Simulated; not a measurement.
## Electronic structure of Si$_{7}$Ge in real space

Input file:

```
crystal:
  lattice:
    - [5.46539507, 0.0, 0.0]
    - [0.0, 5.46539507, 0.0]
    - [0.0, 0.0, 5.46539507]
  atoms:
    - { symbol: Si, position: [0.25261521, 0.25261521, 0.25261521] }
    - { symbol: Si, position: [0.0, 0.5, 0.5] }
    - { symbol: Si, position: [0.5, 0.5, 0.0] }
    - { symbol: Si, position: [0.5, 0.0, 0.5] }
    - { symbol: Si, position: [0.74738479, 0.25261521, 0.74738479] }
    - { symbol: Si, position: [0.74738479, 0.74738479, 0.25261521] }
    - { symbol: Si, position: [0.25261521, 0.74738479, 0.74738479] }
    - { symbol: Ge, position: [0.0, 0.0, 0.0] }
basis:
  ecutwfc: 420
kpoints:
  mp_grid: { grid: [8, 8, 8] }
hamiltonian:
  xc: pbe
scf:
  occupations: { method: gaussian, width: 0.02 }
output:
  forces: true
  stress: true
  eigenvalues: true
  write_density: true
  write_potential: true
  elf: true
  volumetric_format: npy
relax:
  adjacent_minimum: "off"
  f_tol: 0.01
  max_steps: 80
  cell: { stress_tol: 0.05 }
```

Launched as:

```sh
dft run input.yaml --threads 4 --pin off --max-ram 9216MiB --backend cpu --events-out ev --progress --plain --runs-dir out
```

Below, planes, directions and counts refer to the conventional cell (a = 5.50 Å, b = 5.50 Å, c = 5.50 Å, α = 90.00°, β = 90.00°, γ = 90.00°).

The fields are those of the run's last geometry, not of the input's.

Space group P-43m; a cell that goes back to a database of computed crystals (as listed there, or changed since), not necessarily the ambient phase.

Computed with DFT PBE, scalar-relativistic, plane waves, PAW.

The density is the valence pseudo-density of a PAW calculation; it isn't the true density close to the nuclei.

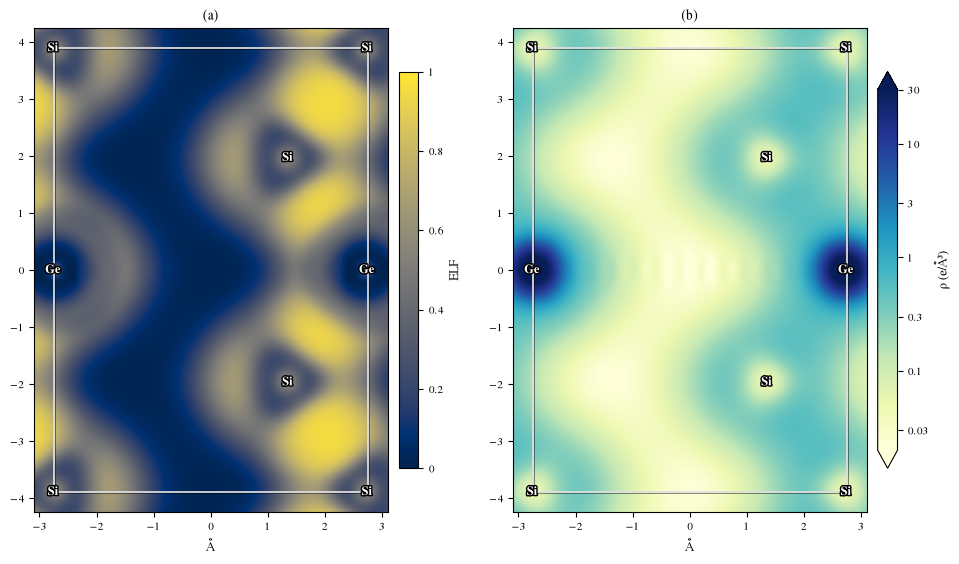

Figure 1. (a) electron localisation function; (b) valence pseudo-density on the (110) plane of the conventional cell.

Interpret the plot.

The plane passes through Si and Ge nuclei. Si–Si (2.37 Å): ρ is about 0.56 e/Å³ halfway; the ELF peaks at about 0.95 between the atoms, as expected for a covalent bond. Si–Ge (2.41 Å): ρ at the midpoint is about 0.53 e/Å³; the ELF peaks at about 0.95 between the atoms, as expected for a shared electron pair. Between the atoms the lowest density in this plane is 0.01 e/Å³.

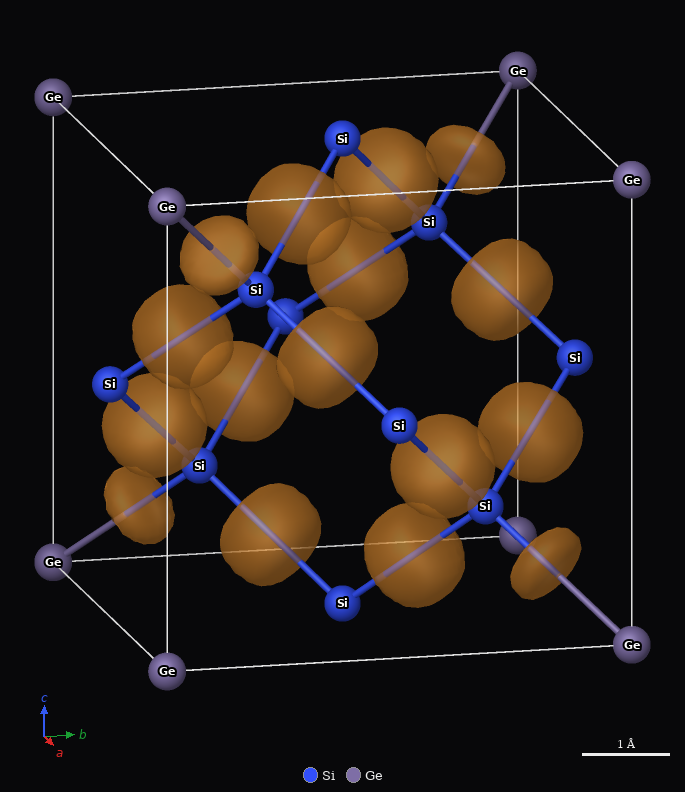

Figure 2. Isosurface of the ELF at 0.85 (orange), seen slightly off an axis. Core shells and regions of very low density are left out. Sticks mark near contacts.

Describe the localisation domains.

At this value the surface marks out four regions between bonded Ge–Si atoms (shared pairs) and twelve regions between bonded Si–Si atoms (shared pairs), counted in one cell of 8 atoms. Any copies at cell faces, edges or corners count once.

Does the calculation make it a metal, or give it a gap?

It is gapped, with a Kohn–Sham gap of 0.42 eV at the computed k-points (the band edges may lie off the mesh, which would make the gap smaller).
